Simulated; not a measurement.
InGaAs2

Input file:

```
crystal:
  lattice:
    - [2.1144150349, 1.2207580896, 6.9005105933]
    - [-2.1144150349, 1.2207580896, 6.9005105933]
    - [0.0, -2.4415161791, 6.9005105933]
  atoms:
    - { symbol: In, position: [0.624858, 0.624858, 0.624858] }
    - { symbol: Ga, position: [0.124789, 0.124789, 0.124789] }
    - { symbol: As, position: [0.00475, 0.00475, 0.00475] }
    - { symbol: As, position: [0.495604, 0.495604, 0.495604] }
basis:
  ecutwfc: 500
kpoints:
  mp_grid: { grid: [12, 12, 12] }
hamiltonian:
  xc: r2scan
scf:
  occupations: { method: gaussian, width: 0.1 }
output:
  forces: true
  stress: true
  eigenvalues: true
  write_density: true
  write_potential: true
  elf: true
  volumetric_format: npy
relax:
  adjacent_minimum: "off"
  f_tol: 0.005
  max_steps: 80
  cell: { stress_tol: 0.05 }
```

Launched as:

```sh
dft run input.yaml --threads 2 --pin off --max-ram 5120MiB --backend cpu --events-out ev --progress --plain --runs-dir out
```

Below, planes, directions and counts refer to the conventional cell (a = 4.16 Å, b = 4.16 Å, c = 20.48 Å, α = 90.00°, β = 90.00°, γ = 120.00°).

The fields are those of the run's last geometry, not of the input's.

Space group R3m; a cell that goes back to a database of computed crystals (as listed there, or changed since), not necessarily the ambient phase.

Computed with an electronic-structure code, DFT r2SCAN, scalar-relativistic, plane waves, PAW.

Q: Predict the valence pseudo-density and electron localisation function between the atoms.

A: Ga–As (2.45 Å): the density is about 0.5 e/Å³ at the midpoint; the ELF peaks at about 0.80 between the atoms: a covalent bond.
In–As (2.64 Å): ρ is about 0.41 e/Å³ halfway; the ELF peaks at about 0.80 between the atoms (a covalent bond).

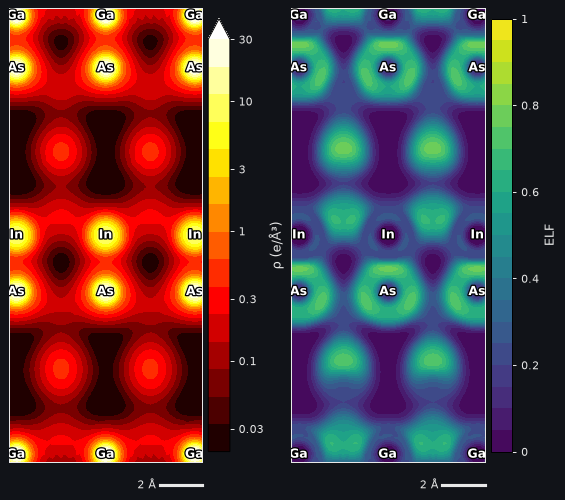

Computed valence pseudo-density and electron localisation function on the (010) plane of the conventional cell, in this order. 

The density is the valence pseudo-density of a PAW calculation; it isn't the true density close to the nuclei.
